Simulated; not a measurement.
Input file:

```
crystal:
  lattice:
    - [0.0, 5.5073398843, -5.5073398843]
    - [5.5073398843, 5.5073398843, 0.0]
    - [5.5073398843, 0.0, -5.5073398843]
  atoms:
    - { symbol: Al, position: [0.0, 0.0, 0.5] }
    - { symbol: Al, position: [0.0, 0.5, 0.5] }
    - { symbol: Al, position: [0.5, 0.0, 0.5] }
    - { symbol: Al, position: [0.5, 0.5, 0.5] }
    - { symbol: Al, position: [0.0, 0.0, 1.0] }
    - { symbol: Al, position: [0.0, 0.5, 1.0] }
    - { symbol: Al, position: [0.5, 0.0, 1.0] }
    - { symbol: Al, position: [0.5, 0.5, 1.0] }
    - { symbol: P, position: [0.125, 0.125, 0.125] }
    - { symbol: P, position: [0.125, 0.625, 0.125] }
    - { symbol: P, position: [0.625, 0.125, 0.125] }
    - { symbol: P, position: [0.625, 0.625, 0.125] }
    - { symbol: P, position: [0.125, 0.125, 0.625] }
    - { symbol: P, position: [0.125, 0.625, 0.625] }
    - { symbol: P, position: [0.625, 0.125, 0.625] }
    - { symbol: P, position: [0.625, 0.625, 0.625] }
basis:
  ecutwfc: 420
  xc_grid: 2
kpoints:
  mp_grid: { grid: [3, 3, 3], shift: [0.0, 0.0, 0.0] }
hamiltonian:
  xc: pbe
scf:
  occupations: { method: gaussian, width: 0.01 }
output:
  forces: true
  stress: true
  eigenvalues: true
  write_density: true
  write_potential: true
  elf: true
  volumetric_format: npy
```

Command:

```sh
dft run input.yaml --threads 4 --pin off --max-ram 8192MiB --backend cpu --events-out ev --progress --plain --runs-dir out
```

Space group F-43m; a cell that goes back to a database of computed crystals (as listed there, or changed since), not necessarily the ambient phase.

Level of theory: DFT PBE, scalar-relativistic, plane waves, PAW.

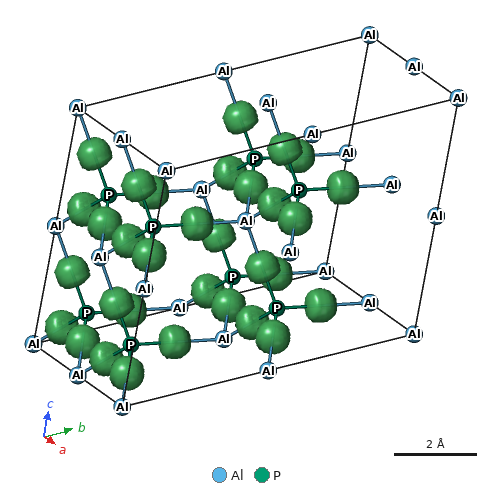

AlP. Isosurface of the electron localisation function at 0.9 (green), seen slightly off an axis. Core shells and regions of very low density are left out. Sticks mark near contacts.

Q: Where are the electrons localised?

A: At this value the surface marks out 32 regions between bonded Al–P atoms (shared pairs), counted in one cell of 16 atoms. Regions shared between cells count once. Profiles from the grid: Al–P (2.38 Å): the ELF peaks at about 0.95 between the atoms: a shared electron pair.

Q: Does the calculation make it a metal, or give it a gap?

A: It is gapped, with a Kohn–Sham gap of 1.6 eV at the computed k-points (the band edges may lie off the mesh, which would make the gap smaller).

A run of the PBE single point behind this (16 atoms in its input) needed 2.6 s (wall time) on 4 threads of Arm Neoverse V2, with a peak memory of 0.6 GiB. The host was shared with other jobs. The program was a development build.
